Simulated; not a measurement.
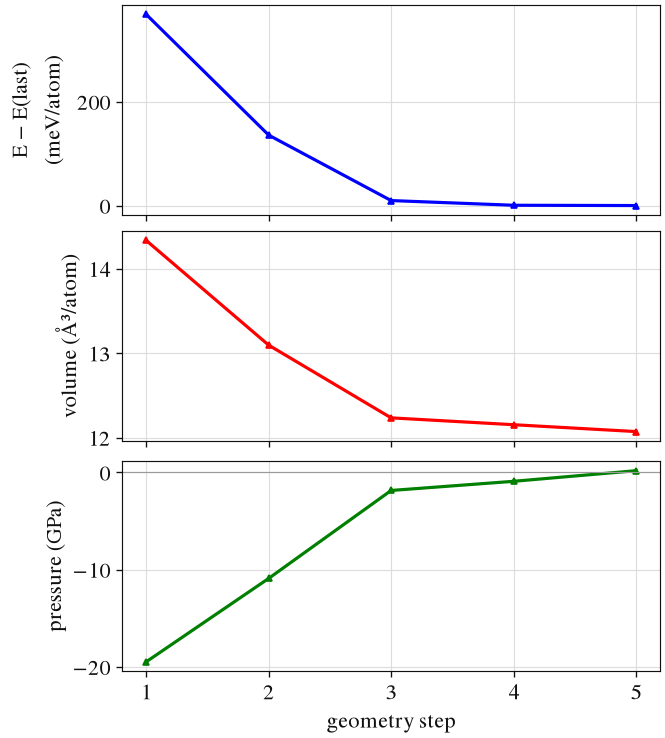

History of a geometry optimisation. Atoms and cell relax. A closing SCF on a freshly chosen basis isn't drawn.

YB2 (P6/mmm, 3 atoms in the cell); DFT PBE, scalar-relativistic, plane waves, PAW; cutoff 420 eV, 6×6×6 k-mesh, Gaussian smearing of 0.1 eV.

Q: How did the optimisation end?

A: The optimisation met its thresholds at geometry 5, counting the start as the first. The energy fell by about 370 meV/atom from the first step to the last. All forces vanish by symmetry, so only the cell moves.

Q: What happens to the cell?

A: The volume shrinks from 14.3 to 12.1 Å³ per atom (−16 %), as the pressure goes from −19 GPa to 0.18 GPa. The start was expanded.

Timing: the PBE cell relaxation behind this (3 atoms in its input) took 8.1 s (wall time) on one thread (processor not recorded). The program was a development build.
